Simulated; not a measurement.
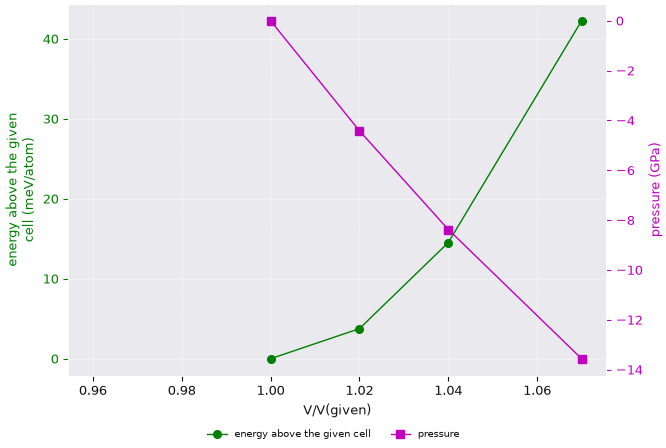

The picture above shows the energy above the given cell and pressure against V/V(given) for Si₂W, space group I4/mmm (No. 139).

Cell as given: a = 4.515 Å, b = 4.515 Å, c = 4.515 Å, α = 138.33°, β = 138.33°, γ = 60.40°; 3 atoms.

Computed with an electronic-structure code: plane-wave density functional theory, PAW datasets, Gaussian smearing 0.05 eV: equation of state, the given cell scaled in volume with shape and atoms relaxed at each volume (as far as symmetry leaves them free); third-order Birch-Murnaghan fit. Level: r2SCAN, no spin polarisation.

- PAW set: soft_2
- wave cutoff: 500 eV
- k mesh: 14×14×14

V(given) is 13.42 Å³/atom.

The points at V/V(given) 0.96 and 0.98 are left out of the plot. What values does the calculation give there?

```json
{"V/V(given)": "0.96", "energy above the given cell (meV/atom)": "16.79", "pressure (GPa)": "10.4"}
{"V/V(given)": "0.98", "energy above the given cell (meV/atom)": "4.05", "pressure (GPa)": "4.9"}
```

Wall-clock times with 3 atoms in the input, where recorded: r2SCAN fixed-volume relaxation (5 runs), 25 to 29 s each; r2SCAN single point, 31 s. They ran on 4 threads of Arm Neoverse V2. The times give a sense of scale, and aren't a controlled comparison. The hosts were shared, and the program was a development build.
